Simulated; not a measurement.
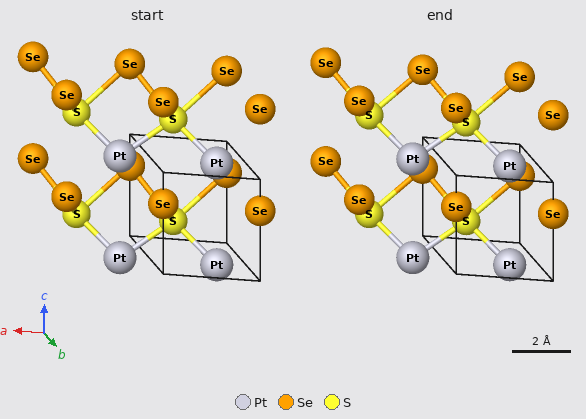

The structure of a crystal of PtSeS (set up in P3m1) before (left) and after (right) a relaxation, at one scale.

The picture is a ball-and-stick view of the cell of the calculation, repeated 2 × 1 × 2 with one cell outlined, seen from a free direction.

Case: relaxed at 90 GPa.

Level of theory: DFT PBE, scalar-relativistic, plane waves, PAW. Set-up: plane-wave cutoff 420 eV; k-point mesh 15 × 15 × 12; occupations gaussian; smearing width 0.1 eV; target pressure 90 GPa; no spin polarisation; cell and atoms relaxed; force threshold 0.008 eV/Å; at most 50 steps.

**Summarise the run.**

The run was cut off at its time limit before it had confirmed the relaxation, so the last structure need not be the relaxed one. The Se atom moves most relative to the cell: 0.035 Å along −c. Largest moves by element: Se 0.035 Å, S 0.030 Å, Pt 0.005 Å. The volume changes by −2.6 %, with a = b 3.407 → 3.412 Å (+0.1 %), c 3.867 → 3.756 Å (−2.9 %). Among the contacts that change: S–Se 2.494 → 2.430 Å, Pt–Se 2.325 → 2.329 Å. Bond angles that change, for instance: Se–S–Se 86.2° → 89.2°, S–Se–S 86.2° → 89.2°. The space group stays P3m1 (No. 156). After 3 geometry steps the energy has risen by 0.493 eV per cell of the calculation. With the target pressure of 90 GPa, the enthalpy E + pV changes by −72.8 meV per cell of the calculation. The largest force component goes from 1.1 to 0.022 eV/Å. Pressure: 82.28 GPa at the start and 89.94 GPa at the end.

Time and hardware: the run behind this (3 atoms in its input) was stopped at its time limit after 66 s of wall time on one thread (processor not recorded). The command was `dft run input.yaml --threads 1 --pin off --max-ram 1331MiB --backend cpu --events-out ev --progress --plain --runs-dir out`. The program was a development build.
